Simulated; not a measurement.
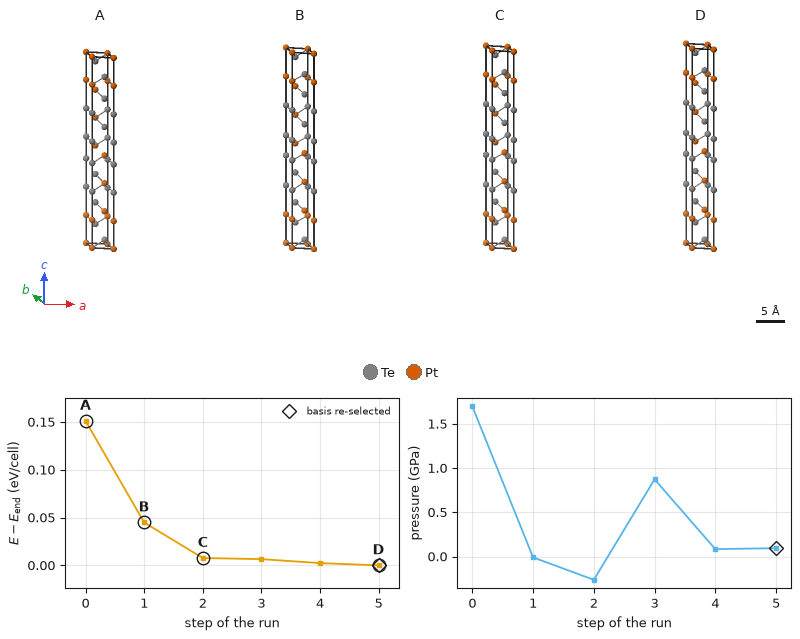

Frames of a relaxation of a crystal of Te4Pt3 (set up in R-3m) (coarse preliminary run), marked on the history of the run. A ball-and-stick model of the conventional cell (3 times the calculation's cell), seen slightly off an axis. Lengths and directions refer to the drawn axes.

Computed with an electronic-structure code, DFT r2SCAN, scalar-relativistic, plane waves, PAW. Settings: plane-wave cutoff 500 eV; k-point mesh 6 × 6 × 6; occupations gaussian; smearing width 0.1 eV; no spin polarisation; cell and atoms relaxed; force threshold 0.05 eV/Å; at most 80 steps.

> What happens along the run?

The largest moves relative to the cell, 0.16 Å, are those of Te atoms. Largest moves by element: Te 0.16 Å, Pt 0.02 Å. The drawn cell changes as follows: a = b 3.988 → 4.012 Å (+0.6 %), c 35.390 → 36.929 Å (+4.3 %); the volume changes by +5.6 %. Near-neighbour distances that change, for instance: Pt–Te 2.637 → 2.610 Å, Pt–Te 2.672 → 2.695 Å. Among the angles between lasting bonds that change: Te–Pt–Te 98.2° → 100.5°, Pt–Te–Pt 98.2° → 100.5°. The space group stays R-3m (No. 166). The energy falls by 0.151 eV per cell of the calculation in 4 accepted moves (5 points after the start). The largest force component goes from 0.77 to 0.016 eV/Å. The pressure goes from 1.70 to 0.09 GPa. At 1 point the geometry stayed and the basis and grid were re-selected for the new cell (energy shift of 2.3 meV per cell of the calculation at most each time). Energy changes below include the shifts from bases selected anew. From step 0 to 1: Te atoms move most (0.20 Å), volume +5.3 %, energy −0.106 eV per cell of the calculation. From step 1 to 2: Te atoms move most (0.06 Å), energy −37.2 meV per cell of the calculation. From step 2 to 5: Te atoms move most (0.02 Å), volume +0.3 %, energy −7.7 meV per cell of the calculation.

```tsv
step	E − E(0), meV/atom	largest force component, eV/Å	pressure, GPa	volume, Å³/atom	note
0	0.00	0.7672	1.70	23.211	
1	-15.19	0.4455	-0.01	24.444	
2	-20.49	0.0904	-0.26	24.432	
3	-20.66	0.0929	0.87	24.384	
4	-21.26	0.0165	0.08	24.514	
5	-21.59	0.0163	0.09	24.514	same geometry, new basis
```

The r2SCAN cell relaxation behind this (7 atoms in its input) took 1.7 min of wall time on 2 threads of Intel Xeon Platinum 8375C (Ice Lake). Command: `dft run input.yaml --threads 2 --pin off --max-ram 5120MiB --backend cpu --events-out ev --progress --plain --runs-dir out`. The host was shared, so the time is rough. The program was a development build.
